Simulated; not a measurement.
**Run report: In$_{2}$CoS$_{4}$, geometry relaxation (part 1 of 2)**

- system: In$_{2}$CoS$_{4}$ (Fd-3m, 14 atoms in the cell)
- method: DFT PBE+U, scalar-relativistic, plane waves, PAW, Ueff = 3.3 eV on Co d, spin-polarised

The structure derives from a Materials Project entry. Figures and captions count atoms from 1; the log counts them from 0 in places.

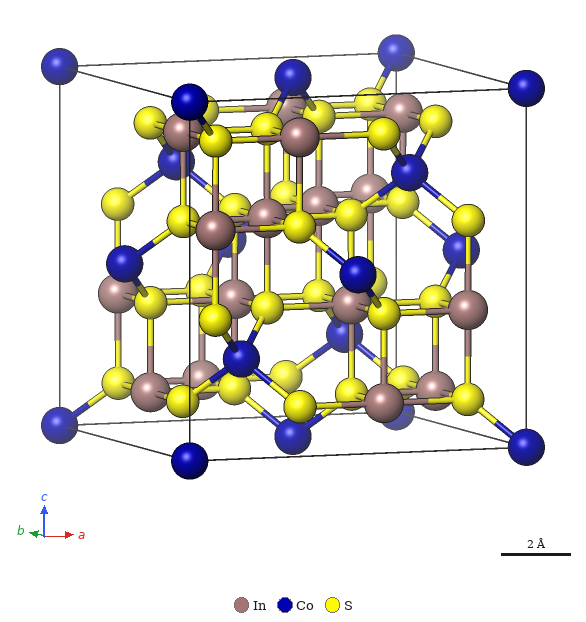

*The input geometry (ball-and-stick view of the cell 4 times as large as that of the calculation, set on its symmetry axes, seen slightly off an axis).*

Near neighbours in the crystal (not all of them lie inside the picture): In has 6 S at 2.65 Å; Co has 4 S at 2.31 Å; S has 1 Co at 2.31 Å and 3 In at 2.65 Å.

Input file
```yaml
crystal:
  lattice:
    - [0.0, 5.30501, 5.30501]
    - [5.30501, 0.0, 5.30501]
    - [5.30501, 5.30501, 0.0]
  atoms:
    - { symbol: In, position: [0.125, 0.625, 0.625] }
    - { symbol: In, position: [0.625, 0.625, 0.625] }
    - { symbol: In, position: [0.625, 0.125, 0.625] }
    - { symbol: In, position: [0.625, 0.625, 0.125] }
    - { symbol: Co, position: [0.0, 0.0, 0.0], spin: 2.65 }
    - { symbol: Co, position: [0.25, 0.25, 0.25], spin: 2.65 }
    - { symbol: S, position: [0.87432, 0.87432, 0.87432] }
    - { symbol: S, position: [0.87296, 0.37568, 0.37568] }
    - { symbol: S, position: [0.37568, 0.37568, 0.87296] }
    - { symbol: S, position: [0.37568, 0.87296, 0.37568] }
    - { symbol: S, position: [0.87432, 0.87432, 0.37704] }
    - { symbol: S, position: [0.87432, 0.37704, 0.87432] }
    - { symbol: S, position: [0.37568, 0.37568, 0.37568] }
    - { symbol: S, position: [0.37704, 0.87432, 0.87432] }
basis:
  ecutwfc: 420
  ecutrho_ratio: 4
kpoints:
  mp_grid: { grid: [4, 4, 4] }
hamiltonian:
  xc: pbe
  hubbard: { sites: [{ species: Co, l: d, u_eff: 3.3 }] }
scf:
  occupations: { method: gaussian, width: 0.05 }
  lower_state_search: "off"
output:
  forces: true
  stress: true
  eigenvalues: true
  populations: true
magnetization:
  spin_polarized: true
relax:
  f_tol: 0.04
  max_steps: 40
checkpoint:
  read: start.run
  write: ck
  compress: false
  write_wavefunctions: false
  write_every: 100000
```

Run on 8 threads of Arm Neoverse V2, 112 GiB of memory available, shared host.

Launched with:
```bash
dft run input.yaml --threads 8 --pin off --max-ram 22528MiB --backend cpu --events-out ev --progress --plain --runs-dir out
```

What the program printed
```
Warning: output.stress: scf.convergence.dr2_threshold = 1e-7 eV (the SCF's general default) is looser than the 1.4e-9 eV advised for a printed stress (1e-10 eV for each atom of the cell: 14). What an SCF threshold leaves in a stress goes as its square root, and in the free energy as the threshold itself, and one threshold admits the most on a small cell: of the crystals measured, under no hybrid functional and no lock of the moments, on runs that ended without the residual-converged pass, on stresses that held no estimate of that error, the worst erred by over 100 MPa in a component at 1e-7 eV an atom and by under 5 at 1e-10. Every solve of this run answers to scf.convergence.dr2_threshold, and the tensor of one is reported: a single SCF on the reported geometry and on this run's grids (its basis.xc_grid and basis.ecutrho_ratio typed), with scf.convergence.dr2_threshold at 1.4e-9 eV or tighter, prints it and tightens no other solve. Else set scf.convergence.dr2_threshold to 1.4e-9 eV or tighter. The threshold is an SCF's pass mark: one that does not reach it within its budget of iterations ends unconverged, or closes short of it on a stop that the run arms, and scf.convergence.dr2_threshold's page says what that costs each kind of run
Warning: checkpoint.read: spin seed differs: saved 12ac89c10270…, current 44a769c3592f…; the loaded state replaces the seed-built initial guess (but the starting_ns of a DFT+U solve that opens without the state's occupation matrices), so the run may converge into the producing seed's basin, or, where the symmetry group that follows from this deck's starting moments and starting_ns does not hold the saved magnetisation, lose that magnetisation at its first build. Where atoms have moved since the state was saved, this difference can also decide whether moments are moved with them. A self-consistent run of this deck without the state starts from its starting moments and, under a DFT+U term, its starting_ns
In: projections on atomic orbitals take those of the free atom [Kr] 4d10 5s2 5p1, of charge +0.00 (hamiltonian.pseudopotentials.projection_atoms); the dataset's partial waves leave at most 3.8e-6 of an orbital's norm unspanned inside its sphere
Co: projections on atomic orbitals take those of the free atom [Ne] 3s2 3p6 3d7 4s2, of charge +0.00 (hamiltonian.pseudopotentials.projection_atoms); the dataset's partial waves leave at most 1.4e-6 of an orbital's norm unspanned inside its sphere
S: projections on atomic orbitals take those of the free atom [Ne] 3s2 3p4, of charge +0.00 (hamiltonian.pseudopotentials.projection_atoms); the dataset's partial waves leave at most 1.6e-7 of an orbital's norm unspanned inside its sphere
Engine: dft, aarch64-unknown-linux-gnu
Pseudopotentials: kind: paw
Pseudopotential: In, paw, valence charge 13, recommended cutoff 420 eV (normal), In.paw
Pseudopotential: Co, paw, valence charge 17, recommended cutoff 420 eV (normal), Co.paw
Pseudopotential: S, paw, valence charge 6, recommended cutoff 420 eV (normal), S.paw
Functional definition: PBE
  parameter kappa = 0.804
  parameter beta = 0.06672455060314922
  exchange = pbe_x(kappa = kappa, mu = beta*pi^2/3)
  correlation = pbe_c(beta = beta)
Crystal: 14 atoms, lattice volume = 298.599 Å³
Basis set: ecut = 420 eV, 5817 PW (Γ), exchange–correlation on 108×108×108 points (8 copies of the dense FFT grid, shifted against one another)
Bands: 84, of which v1, the nominal top of the filled ones, is band 67 counted from 1 (66 counted from 0)
Symmetry: 48 space group operations
Space group: Fd-3m (ITA 227), of the structure as read, at distance tolerance 6.7e-5 Å
Magnetic group: BNS 227.128 (UNI 1630), of the structure as read, at distance tolerance 6.7e-5 Å
k-points: 8 of 64
Non-local potential: In, projectors of the file, l = 0: 2, l = 1: 2, l = 2: 2, l = 3: 2
Non-local potential: Co, projectors of the file, l = 0: 3, l = 1: 2, l = 2: 3, l = 3: 1
Non-local potential: S, projectors of the file, l = 0: 2, l = 1: 2, l = 2: 2
PAW form: soft (Blöchl's): semilocal exchange-correlation on the pseudo side does not see the compensation charge
PAW one-centre angular grid: In, 590 points (default); XC on 64 Gauss nodes
PAW one-centre angular grid: Co, 590 points (default); XC on 64 Gauss nodes
PAW one-centre angular grid: S, 110 points (default); XC on 64 Gauss nodes
Initial density: read from a saved state, or passed on in memory by an earlier SCF of this step, an earlier step, the calling program or the single point that the run made first
Starting moments: Σ|m| = 5.3 μB on 2 of 14 sites; this step starts from the density that it was given
Initial wavefunctions: pseudopotential atomic-orbital guess
Functional: x = pbe(κ = 0.804, μ = 0.2195149727645171), c = pbe(β = 0.06672455060314922)
iter 1 solved again at ethr=1.46e-7 eV; its pass at ethr=3.10e-3 eV (dr2=1.95e-4 eV) is discarded
SCF iter   1: F=—  HF=-39863.891950 eV  |F-HF|=—  |Δ(HF+E_count)|=         —  Δρ=2.80e-6 (↑1.85e-6 ↓2.80e-6)  dr2=7.02e-8  dr2_m=3.66e-9  M=6.000 μB ∫|m|=6.042 μB  β_m=0.30  ethr=1.46e-7  ⟨swp⟩=3.3  Hψ=9203  notcnv=0
eigensolver tolerance schedule: the retry pair's looser diagonalisation over-reported the residual by 2780.35 of it (diagonalisation noise at 0.15 of the residual, at the tolerance the schedule requests for it); recorded, not acted on — ethr = c·dr2/N_el stays at c = 1.0e-1
preconditioner: auto → Resta (q_TF=auto, 2.387 Å⁻¹)  ε∞=4.7  [insulator: Δε(μ)=0.835 eV  Ē_g=12.146 eV  σ=0.050 eV  W_gap=1.00  n_scr=64 (ndim 8)  ℏωp=23.3 eV  f_vac=0.022  D(μ)=0.00/eV (n_scr^D=0)  ε∞_Penn≈4.7]
spin=Collinear: Resta preconditioning applied to the charge; magnetization (m = ρ↑ − ρ↓) channel mixes plain (no charge-response kernel on spin).
SCF iter   2: F=—  HF=-39863.891855 eV  |F-HF|=—  |Δ(HF+E_count)|=   9.47e-5  Δρ=1.57e-6 (↑1.57e-6 ↓1.56e-6)  dr2=3.69e-8  dr2_m=1.05e-9  M=6.000 μB ∫|m|=6.042 μB  β_m=0.49  ethr=5.24e-11  ⟨swp⟩=8.8  Hψ=5814  notcnv=0
SCF iter   3: F=-39863.891855 eV  HF=-39863.891855 eV  |F-HF|=1.27e-8  |Δ(HF+E_count)|=   2.99e-8  Δρ=1.33e-6 (↑8.80e-7 ↓1.33e-6)  dr2=1.82e-8  dr2_m=5.11e-10  M=6.000 μB ∫|m|=6.042 μB  ethr=2.75e-11  ⟨swp⟩=2.0  Hψ=4123  notcnv=0
SCF 1 converged in 3 iterations: F = -39863.891855 eV  dr2 = 1.82e-8
  greatest PAW one-centre occupation: 1.003 electrons in one spin orbital (limit 2), on the Co atom at site 5 (counted from 0), in its partial waves of l = 1
relax step   1: F+E_penalty+E_count = -39863.89185493 eV  Δ(F+E_penalty+E_count) = +0.000e0 eV  max|allowed force component| = 3.693e-1 eV/Å  Δτ_max = 0.0000 Å  (3 SCF iters, accepted)
Initial density: handed on by an earlier stage of this run
Initial wavefunctions: those handed on with the density
iter 1 solved again at ethr=4.15e-5 eV; its pass at ethr=3.10e-3 eV (dr2=5.56e-2 eV) is discarded
SCF iter   1: F=—  HF=-39864.013631 eV  |F-HF|=—  |Δ(HF+E_count)|=         —  Δρ=2.54e-3 (↑1.32e-3 ↓2.54e-3)  dr2=5.73e-2  dr2_m=6.50e-3  M=6.000 μB ∫|m|=6.040 μB  β_m=0.30  ethr=4.15e-5  ⟨swp⟩=1.4  Hψ=3413  notcnv=0  defer=156
preconditioner: auto → Resta (q_TF=auto, 2.387 Å⁻¹)  ε∞=4.7  [insulator: Δε(μ)=1.016 eV  Ē_g=12.195 eV  σ=0.050 eV  W_gap=1.00  n_scr=64 (ndim 8)  ℏωp=23.3 eV  f_vac=0.026  D(μ)=0.00/eV (n_scr^D=0)  ε∞_Penn≈4.7]
spin=Collinear: Resta preconditioning applied to the charge; magnetization (m = ρ↑ − ρ↓) channel mixes plain (no charge-response kernel on spin).
SCF iter   2: F=—  HF=-39864.008304 eV  |F-HF|=—  |Δ(HF+E_count)|=   5.33e-3  Δρ=1.31e-3 (↑1.31e-3 ↓1.10e-3)  dr2=1.68e-2  dr2_m=2.15e-3  M=6.000 μB ∫|m|=6.039 μB  β_m=0.45  ethr=4.15e-5  ⟨swp⟩=2.0  Hψ=1324  notcnv=0  defer=156
SCF iter   3: F=—  HF=-39864.006353 eV  |F-HF|=—  |Δ(HF+E_count)|=   1.95e-3  Δρ=1.02e-3 (↑2.79e-4 ↓1.02e-3)  dr2=4.91e-3  dr2_m=5.67e-4  M=6.000 μB ∫|m|=6.039 μB  β_m=0.41  ethr=1.25e-5  ⟨swp⟩=2.0  Hψ=1742  notcnv=0  defer=156
SCF iter   4: F=—  HF=-39864.005729 eV  |F-HF|=—  |Δ(HF+E_count)|=   6.24e-4  Δρ=1.62e-4 (↑1.62e-4 ↓1.44e-4)  dr2=1.77e-4  dr2_m=8.45e-6  M=6.000 μB ∫|m|=6.039 μB  β_m=0.65  ethr=3.66e-6  ⟨swp⟩=2.0  Hψ=1713  notcnv=0  defer=156
SCF iter   5: F=—  HF=-39864.005733 eV  |F-HF|=—  |Δ(HF+E_count)|=   4.55e-6  Δρ=2.58e-5 (↑2.11e-5 ↓2.58e-5)  dr2=1.09e-5  dr2_m=2.64e-7  M=6.000 μB ∫|m|=6.038 μB  β_m=0.71  ethr=1.32e-7  ⟨swp⟩=2.0  Hψ=1746  notcnv=0  defer=156
SCF iter   6: F=-39864.005734 eV  HF=-39864.005733 eV  |F-HF|=9.74e-8  |Δ(HF+E_count)|=   3.61e-7  Δρ=1.51e-5 (↑6.65e-6 ↓1.51e-5)  dr2=8.35e-7  dr2_m=1.05e-7  M=6.000 μB ∫|m|=6.038 μB  ethr=6.36e-9  ⟨swp⟩=11.2  Hψ=5717  notcnv=0
SCF 2 converged in 6 iterations: F = -39864.005734 eV  dr2 = 8.35e-7
relax step   2: F+E_penalty+E_count = -39864.00573359 eV  Δ(F+E_penalty+E_count) = -1.139e-1 eV  max|allowed force component| = 5.118e-2 eV/Å  Δτ_max = 0.0391 Å  (6 SCF iters, dr2 threshold 8.53e-6 eV, accepted)
SCF iter   1: F=—  HF=-39864.008279 eV  |F-HF|=—  |Δ(HF+E_count)|=         —  Δρ=3.93e-4 (↑2.17e-4 ↓3.93e-4)  dr2=1.54e-3  dr2_m=1.51e-4  M=6.000 μB ∫|m|=6.038 μB  β_m=0.30  ethr=1.21e-5  ⟨swp⟩=2.0  Hψ=2332  notcnv=0  defer=163
preconditioner: auto → Resta (q_TF=auto, 2.387 Å⁻¹)  ε∞=4.7  [insulator: Δε(μ)=1.035 eV  Ē_g=12.187 eV  σ=0.050 eV  W_gap=1.00  n_scr=64 (ndim 8)  ℏωp=23.3 eV  f_vac=0.026  D(μ)=0.00/eV (n_scr^D=0)  ε∞_Penn≈4.7]
spin=Collinear: Resta preconditioning applied to the charge; magnetization (m = ρ↑ − ρ↓) channel mixes plain (no charge-response kernel on spin).
SCF iter   2: F=—  HF=-39864.008138 eV  |F-HF|=—  |Δ(HF+E_count)|=   1.41e-4  Δρ=2.05e-4 (↑2.05e-4 ↓1.74e-4)  dr2=4.59e-4  dr2_m=4.82e-5  M=6.000 μB ∫|m|=6.038 μB  β_m=0.45  ethr=1.15e-6  ⟨swp⟩=1.0  Hψ=1552  notcnv=0  defer=163
SCF iter   3: F=—  HF=-39864.008081 eV  |F-HF|=—  |Δ(HF+E_count)|=   5.78e-5  Δρ=1.58e-4 (↑4.96e-5 ↓1.58e-4)  dr2=1.31e-4  dr2_m=1.17e-5  M=6.000 μB ∫|m|=6.038 μB  β_m=0.41  ethr=3.42e-7  ⟨swp⟩=2.0  Hψ=1671  notcnv=0  defer=163
SCF iter   4: F=—  HF=-39864.008073 eV  |F-HF|=—  |Δ(HF+E_count)|=   7.92e-6  Δρ=2.58e-5 (↑2.58e-5 ↓2.56e-5)  dr2=5.14e-6  dr2_m=1.00e-7  M=6.000 μB ∫|m|=6.038 μB  β_m=0.65  ethr=9.78e-8  ⟨swp⟩=2.0  Hψ=1656  notcnv=0  defer=163
SCF iter   5: F=—  HF=-39864.007971 eV  |F-HF|=—  |Δ(HF+E_count)|=   1.02e-4  Δρ=4.16e-6 (↑3.30e-6 ↓4.16e-6)  dr2=1.35e-7  dr2_m=4.88e-9  M=6.000 μB ∫|m|=6.038 μB  β_m=0.68  ethr=3.84e-9  ⟨swp⟩=2.0  Hψ=1744  notcnv=0  defer=163
SCF iter   6: F=-39864.007971 eV  HF=-39864.007971 eV  |F-HF|=1.55e-8  |Δ(HF+E_count)|=   6.30e-8  Δρ=2.18e-6 (↑1.34e-6 ↓2.18e-6)  dr2=2.13e-8  dr2_m=3.21e-9  M=6.000 μB ∫|m|=6.038 μB  ethr=7.46e-11  ⟨swp⟩=9.2  Hψ=4850  notcnv=0
SCF 3 converged in 6 iterations: F = -39864.007971 eV  dr2 = 2.13e-8
relax step   3: F+E_penalty+E_count = -39864.00797125 eV  Δ(F+E_penalty+E_count) = -2.238e-3 eV  max|allowed force component| = 2.019e-3 eV/Å  Δτ_max = 0.0066 Å  (6 SCF iters, accepted)
```

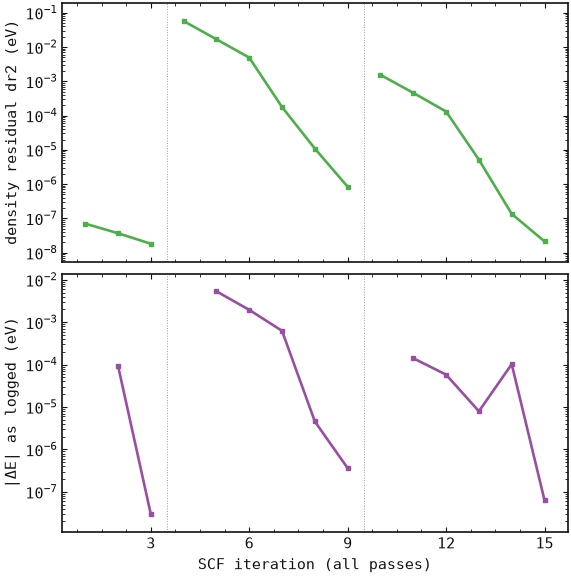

*Convergence of the self-consistent field: density residual dr2 and size of the energy change against the SCF iteration. The dotted lines part the SCF passes of the relaxation: geometry steps, rejected trials and re-solves on a re-selected basis.*

The passes take 3, 6 and 6 iterations.

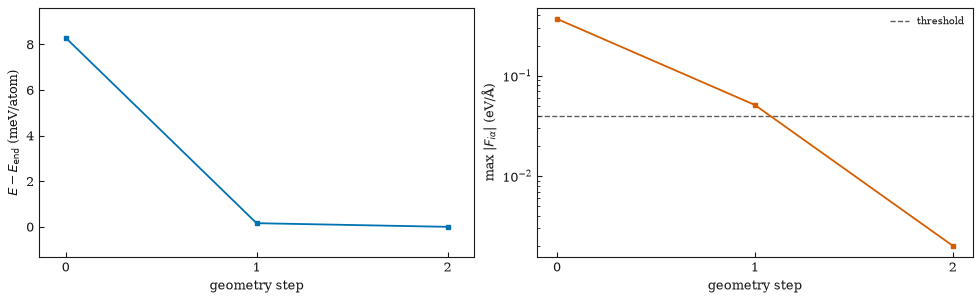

*Progress of the relaxation, step by step (the first geometry is step 0 here and step 1 in the log).*

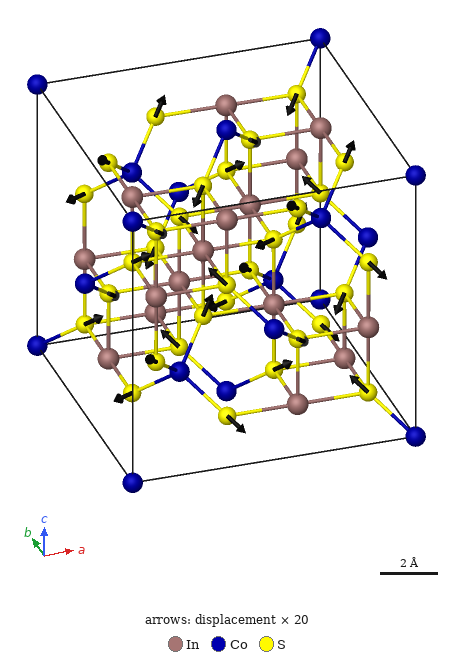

*The starting structure with the displacements as black arrows, magnified 20 times (ball-and-stick view of the cell 4 times as large as that of the calculation, set on its symmetry axes, seen at an oblique angle).*

Over 2 geometry steps the energy falls by 8.3 meV per atom. Largest force component: 0.37 eV/Å at the start, 0.002 eV/Å at the end. The largest moves, 0.046 Å, are those of 8 atoms (S7, S8, S9, S10 and others). In and Co stay in place. The cell stays as it was. Among the contacts that change: Co5–S11 2.310 → 2.355 Å, In1–S10 2.645 → 2.619 Å. The space group stays Fd-3m (No. 227). (Atoms are counted from 1 in the order of the input.)

```
WARN: this result may not be the lowest state: it starts from a saved state, and a run that led to that state saw a lower one. See that run's warnings
WARN: this walk started from a saved state under which a lower one was seen (saved_state_not_lowest): [file] holds labels of the higher one, and is kept as [file]
SCF converged after 6 iterations
Magnetization: 6.0000 μB (70.0000 up, 64.0000 down)
Absolute magnetization: 6.0344 μB (∫|ρ↑−ρ↓|, with the PAW one-centre terms)
Spin contamination: 0.0233 ħ² per cell (⟨S²⟩ above its minimum at these occupations)
Per-site moments (μB) at R_I (Å): [(0.011147625283289686, 1.0804788519377477), (0.011147625283289981, 1.0804788519377477), (0.011147625283289444, 1.0804788519377477), (0.011147625283289582, 1.0804788519377477), (2.463189787622411, 0.9715702591024254), (2.4631897876224103, 0.9715702591024258), (0.05045676132752186, 0.971570259102426), (0.050456761327522616, 0.9715702591024258), (0.05045676132752273, 0.9715702591024258), (0.050456761327522255, 0.9715702591024258), (0.050456761327522436, 0.9715702591024254), (0.050456761327522234, 0.9715702591024254), (0.05045676132752241, 0.9715702591024261), (0.050456761327522186, 0.9715702591024254)]
Free energy (F): -39864.007971 eV
Harris-Foulkes:  -39864.007971 eV  (|F-HF|=1.55e-8)
Internal energy: -39864.007971 eV  (E = F + TS)
E sigma→0 (E₀):  -39864.007971 eV
Fermi energy:    7.624964 eV
```

The PBE+U relaxation behind this (14 atoms in its input) took 13 s of wall time on 8 threads of Arm Neoverse V2. The machine was shared, so the time is rough. The program was a development build.
